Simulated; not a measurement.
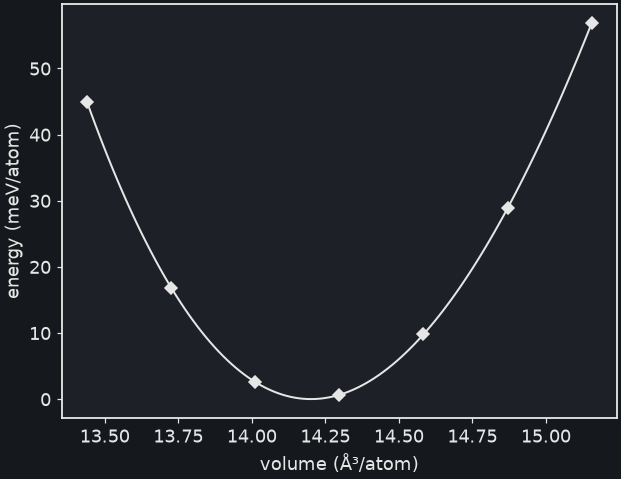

Plotted: energy against volume.

Method: all-electron LAPW DFT, no spin polarisation; energies at scaled volumes of the given cell, shape and fractions fixed, counted from the fit's minimum, third-order Birch-Murnaghan fit. Level: r2SCAN.

**For which of these solids was it computed?**
A. Tc, P6_3/mmc (No. 194)
B. CuI, P6_3mc (No. 186)
C. LuBi, Fm-3m (No. 225)

A, Tc: energy from 0.63 meV/atom to 56.83 meV/atom, V0 14.2 Å³/atom, B0 319 GPa. The others give: LuBi, energy from 0.02 meV/atom to 21.57 meV/atom, V0 29.81 Å³/atom, B0 60.3 GPa; CuI, energy from 0.00 meV/atom to 32.21 meV/atom, V0 27.4 Å³/atom, B0 43.3 GPa.

For CuI, limits of the calculation: the atomic fractions, and in a volume scan the shape, are frozen while scaling, which makes layered, chain and framework solids too stiff.

For LuBi, limits of the calculation: spin-orbit coupling left out, heavy elements.

For Tc, limits of the calculation: the atomic fractions, and in a volume scan the shape, are frozen while scaling, which makes layered, chain and framework solids too stiff.

Run times: 3 timed runs behind this (r2SCAN equation of state; inputs of 2 to 4 atoms) took 86 s to 1.9 min of wall time each, on 1 to 2 threads of Intel Xeon 6975P-C (Granite Rapids). The hosts were shared, and the program was a development build.
